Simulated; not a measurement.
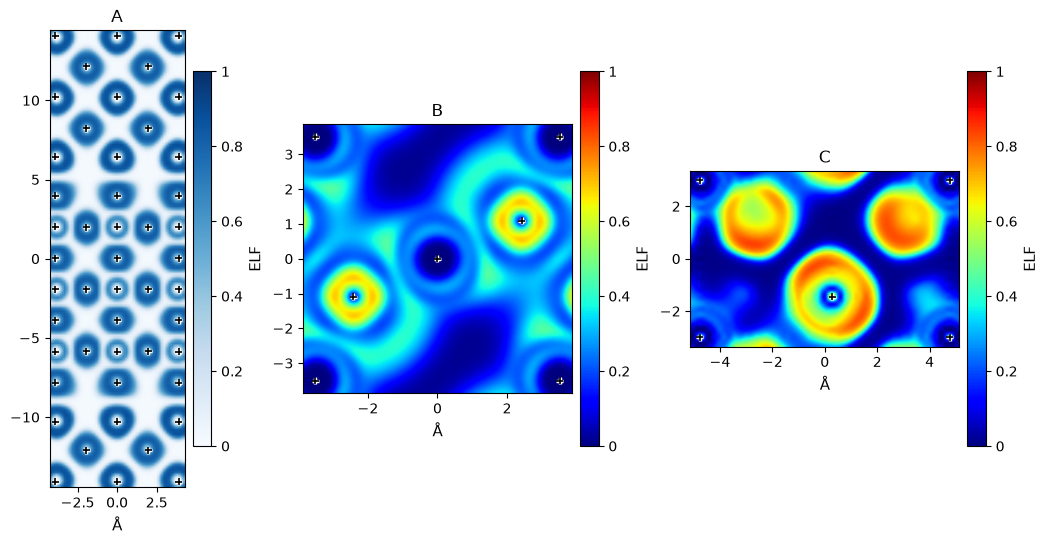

The electron localisation function of 3 systems, each on a plane through atoms (crosses mark nuclei in the plane).

Method: DFT, r2SCAN, plane waves, PAW.

System 1: In₃Ru, the (001) plane of the conventional cell. Space group P4₂/mnm; a structure from a database of computed crystals, not necessarily the ambient phase; started from the database structure prototype, which need not be the ambient phase; computed without spin polarisation.

```
In Ru
1.0
     7.02186    0.00000    0.00000
     0.00000    7.02186    0.00000
     0.00000    0.00000    7.29889
In Ru
12 4
Direct
  0.15521 0.15521 0.26359
  0.65521 0.34479 0.76359
  0.15521 0.15521 0.73641
  0.84479 0.84479 0.73641
  0.65521 0.34479 0.23641
  0.50000 0.00000 0.00000
  0.00000 0.50000 0.00000
  0.34479 0.65521 0.76359
  0.34479 0.65521 0.23641
  0.84479 0.84479 0.26359
  0.50000 0.00000 0.50000
  0.00000 0.50000 0.50000
  0.65598 0.65598 0.00000
  0.15598 0.84402 0.50000
  0.84402 0.15598 0.50000
  0.34402 0.34402 0.00000
```

System 2: Sr₄Ti₃O₁₀, the (100) plane of the conventional cell. Space group I4/mmm; a structure from a database of computed crystals, not necessarily the ambient phase; started from the database structure prototype, which need not be the ambient phase; computed without spin polarisation.

```yaml
crystal:
  lattice:
    - [3.90462, 0.00000, 0.00000]
    - [0.00000, 3.90462, 0.00000]
    - [0.00000, 0.00000, 28.14540]
  atoms:
    - { symbol: Sr, position: [0.50000, 0.50000, 0.06849] }
    - { symbol: Sr, position: [0.00000, 0.00000, 0.56849] }
    - { symbol: Sr, position: [0.00000, 0.00000, 0.43151] }
    - { symbol: Sr, position: [0.50000, 0.50000, 0.93151] }
    - { symbol: Sr, position: [0.00000, 0.00000, 0.29761] }
    - { symbol: Sr, position: [0.50000, 0.50000, 0.79761] }
    - { symbol: Sr, position: [0.50000, 0.50000, 0.20239] }
    - { symbol: Sr, position: [0.00000, 0.00000, 0.70239] }
    - { symbol: Ti, position: [0.00000, 0.00000, 0.00000] }
    - { symbol: Ti, position: [0.50000, 0.50000, 0.50000] }
    - { symbol: Ti, position: [0.50000, 0.50000, 0.35988] }
    - { symbol: Ti, position: [0.00000, 0.00000, 0.85988] }
    - { symbol: Ti, position: [0.00000, 0.00000, 0.14012] }
    - { symbol: Ti, position: [0.50000, 0.50000, 0.64012] }
    - { symbol: O, position: [0.00000, 0.50000, 0.13891] }
    - { symbol: O, position: [0.50000, 0.00000, 0.63891] }
    - { symbol: O, position: [0.50000, 0.50000, 0.29072] }
    - { symbol: O, position: [0.00000, 0.00000, 0.79072] }
    - { symbol: O, position: [0.00000, 0.00000, 0.20928] }
    - { symbol: O, position: [0.50000, 0.50000, 0.70928] }
    - { symbol: O, position: [0.50000, 0.00000, 0.00000] }
    - { symbol: O, position: [0.00000, 0.50000, 0.50000] }
    - { symbol: O, position: [0.00000, 0.50000, 0.00000] }
    - { symbol: O, position: [0.50000, 0.00000, 0.50000] }
    - { symbol: O, position: [0.00000, 0.00000, 0.06945] }
    - { symbol: O, position: [0.50000, 0.50000, 0.56945] }
    - { symbol: O, position: [0.50000, 0.50000, 0.43055] }
    - { symbol: O, position: [0.00000, 0.00000, 0.93055] }
    - { symbol: O, position: [0.50000, 0.00000, 0.13891] }
    - { symbol: O, position: [0.00000, 0.50000, 0.63891] }
    - { symbol: O, position: [0.00000, 0.50000, 0.36109] }
    - { symbol: O, position: [0.50000, 0.00000, 0.86109] }
    - { symbol: O, position: [0.50000, 0.00000, 0.36109] }
    - { symbol: O, position: [0.00000, 0.50000, 0.86109] }
```

System 3: GaI₃, the (001) plane of the conventional cell. Space group P2₁/c; a structure from a database of computed crystals, not necessarily the ambient phase; started from the database structure prototype, which need not be the ambient phase.

```
Ga I
1.0
     9.54767    0.00000    0.03802
     0.00000    6.00182    0.00000
    -3.63829    0.00000   11.21243
Ga I
4 12
Direct
  0.80206 0.99836 0.95105
  0.19794 0.49836 0.54895
  0.19794 0.00164 0.04895
  0.80206 0.50164 0.45105
  0.66665 0.25239 0.78660
  0.33335 0.75239 0.71340
  0.33335 0.74761 0.21340
  0.66665 0.24761 0.28660
  0.66828 0.74382 0.04974
  0.33172 0.24382 0.45026
  0.33172 0.25618 0.95026
  0.66828 0.75618 0.54974
  0.99929 0.23169 0.11981
  0.00071 0.73169 0.38019
  0.00071 0.76831 0.88019
  0.99929 0.26831 0.61981
```

> Which map belongs to which system?

Panel A is system 2, Sr₄Ti₃O₁₀: the plane holds Sr, Ti and O. Ti–O (1.95 Å): the ELF peaks at about 0.85 in the valence shell of O, 0.6 Å from its nucleus, and is about 0.20 at the midpoint: no localised pair shows between them. Panel B is system 1, In₃Ru: the plane holds In and Ru. In–Ru (2.65 Å): the ELF is about 0.35 at the midpoint. Panel C is system 3, GaI₃: the plane holds Ga and I.

Wall-clock times: r2SCAN single point (16 atoms), 9.7 s on one NVIDIA H100 GPU, with 2 threads; r2SCAN relaxation (2 runs, 16 to 17 atoms), 17 to 23 s each on one NVIDIA H100 GPU, with 2 to 4 threads. They ran on one NVIDIA H100 GPU, with 2 to 4 threads of AMD EPYC 7R13 (Zen 3). This isn't a like-for-like benchmark. The hosts were shared, and the program was a development build.
